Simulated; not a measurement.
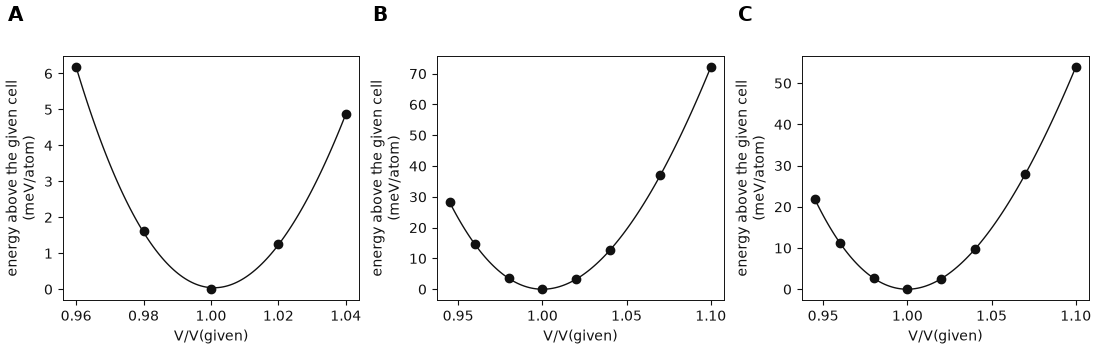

Each panel shows the energy above the given cell against V/V(given) for one of these solids: HfC, P6_3mc (No. 186), 14.9 Å³/atom; LaGe₃Ir, I4mm (No. 107), 20.4 Å³/atom; SnP, I4mm (No. 107), 22.7 Å³/atom.

How it was computed, with an electronic-structure code: plane-wave density functional theory, PAW datasets, Gaussian smearing 0.05 eV: equation of state, the given cell scaled in volume with shape and atoms relaxed at each volume (as far as symmetry leaves them free); third-order Birch-Murnaghan fit. Level: PBE, no spin polarisation.

Q: Match the panels to the solids.

A: A is SnP (energy above the given cell from 0.00 meV/atom to 6.17 meV/atom, V0 22.77 Å³/atom, B0 47.8 GPa); B is HfC (energy above the given cell from 0.00 meV/atom to 72.12 meV/atom, V0 14.91 Å³/atom, B0 182 GPa); C is LaGe₃Ir (energy above the given cell from 0.00 meV/atom to 53.88 meV/atom, V0 20.37 Å³/atom, B0 102 GPa).

Run times: 21 of the runs behind this (inputs of 2 to 5 atoms) needed 16 to 90 s of wall time each (median 34 s), on 2 to 4 threads of Arm Neoverse V1 or Arm Neoverse V2. The hosts were shared, and the program was a development build.
